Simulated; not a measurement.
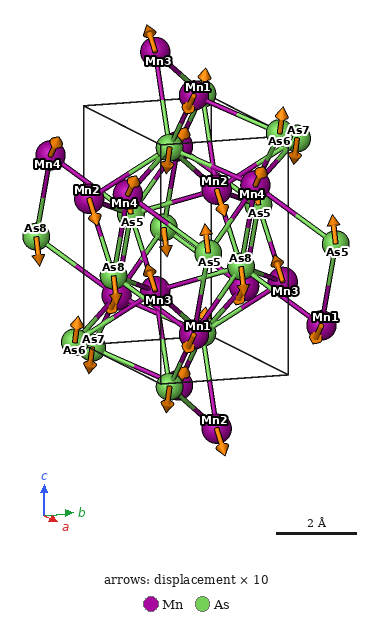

This is a relaxation of solid MnAs (set up in Pnma). The starting structure is drawn; orange arrows show the displacements (the part carried along by the change of the cell is left out), magnified 10 times.

A ball-and-stick model of the cell of the calculation, seen slightly off an axis.

The start goes back to a measured structure.

Level of theory: DFT, PAW plane waves, PBE. Settings: plane-wave cutoff 420 eV; k-point mesh 4 × 6 × 3; occupations fermi dirac; smearing width 0.0109 eV; collinear spin; cell and atoms relaxed; at most 60 steps.

Question: What did the optimiser do to the structure, and how much energy did it gain?

Answer: The energy falls by 0.194 eV per cell of the calculation in 5 accepted moves (6 points after the start). Largest force component: 0.52 eV/Å at the start, 0.0024 eV/Å at the end. The pressure goes from −2.99 to −0.02 GPa. The SCF was repeated once at an unchanged geometry on a basis and grid sized afresh for the cell, which shifted the energy by 0.6 meV per cell of the calculation at most. The largest moves relative to the cell, 0.086 Å, are those of Mn1, Mn2, Mn3 and Mn4. Mn4 goes along [1 0 1]. By element the largest moves are Mn 0.086 Å, As 0.077 Å. The volume changes by −2.2 %, with a 5.523 → 5.510 Å (−0.2 %), b 3.431 → 3.436 Å (+0.1 %), c 6.134 → 6.007 Å (−2.1 %). Among the contacts that change: Mn1–As5 2.489 → 2.582 Å, Mn1–As8 2.519 → 2.456 Å, Mn1–As7 2.402 → 2.358 Å, Mn1–As6 2.461 → 2.473 Å. Among the angles between lasting bonds that change: As6–Mn1–As8 163.3° → 158.7°, As5–Mn1–As6 91.9° → 88.0°, Mn1–As7–Mn4 76.1° → 72.5°. The space group stays Pnma (No. 62). The run took 3.2 min on 2 threads of Arm Neoverse V1, on a shared host, peak memory 0.65 GiB.
